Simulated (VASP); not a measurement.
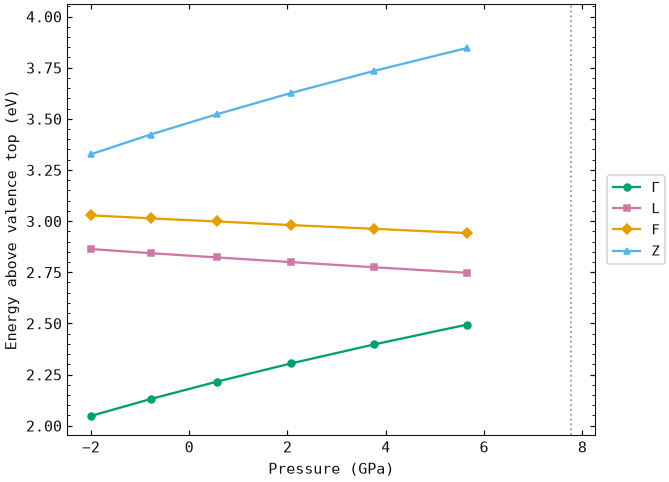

Lowest conduction level at each named k point, counted from the valence-band top at Z. In reduced coordinates of the cell that was run, L is (0.5, 0, 0), F is (0.5, 0.5, 0) and Z is (0.5, 0.5, 0.5). One run is left out (dotted line).

System: SrHgO2, space group R-3m (No. 166), 4 atoms in the primitive cell. The cell is scaled at fixed shape and fractional positions. At 20.44 Å³/atom, a = 3.848 Å, c = 19.125 Å (hexagonal axes). Method: PBE, VASP PAW PBE potentials, release 64 (Hg, Sr_sv, O), no spin polarisation, no spin-orbit coupling, 8×8×8 k mesh, 520 eV cutoff (VASP 6.6.1).

| pressure | Γ (eV) | L (eV) | F (eV) | Z (eV) | volume (Å³/atom) |
| --- | --- | --- | --- | --- | --- |
| −2.0 GPa | 2.05 | 2.86 | 3.03 | 3.33 | 21.66 |
| −0.8 GPa | 2.13 | 2.84 | 3.01 | 3.42 | 21.26 |
| 0.6 GPa | 2.22 | 2.82 | 3.00 | 3.52 | 20.85 |
| 2.1 GPa | 2.30 | 2.80 | 2.98 | 3.63 | 20.44 |
| 3.8 GPa | 2.40 | 2.77 | 2.96 | 3.73 | 20.03 |
| 5.7 GPa | 2.49 | 2.75 | 2.94 | 3.85 | 19.62 |

What does the missing run, at 7.8 GPa, give?

Answer. Fits through the other points give 2.63 eV at Γ (a straight line), 2.71 eV at L (a straight line), 2.92 eV at F (a straight line) and 3.96 eV at Z (a parabola). The run itself gives 2.60, 2.72, 2.92 and 3.96 eV, within 0.03 eV of the estimates.

Spin-orbit coupling is left out, which matters for Hg. LDA, GGA and most meta-GGA functionals understate gaps. The cell comes from a database of computed structures, and whether it is the stable form of this composition wasn't checked.

Wall-clock times with 4 atoms in the input: PBE single point, 5.5 min; PBE equation of state (6 runs), 4.6 to 7 min each. They ran on one MPI rank of AMD EPYC 9R45 (Zen 5). Launch command: `mpirun -np 1 vasp_std > vasp.out`. The times give a sense of scale, and aren't a controlled comparison. The hosts were shared, so the times are rough.
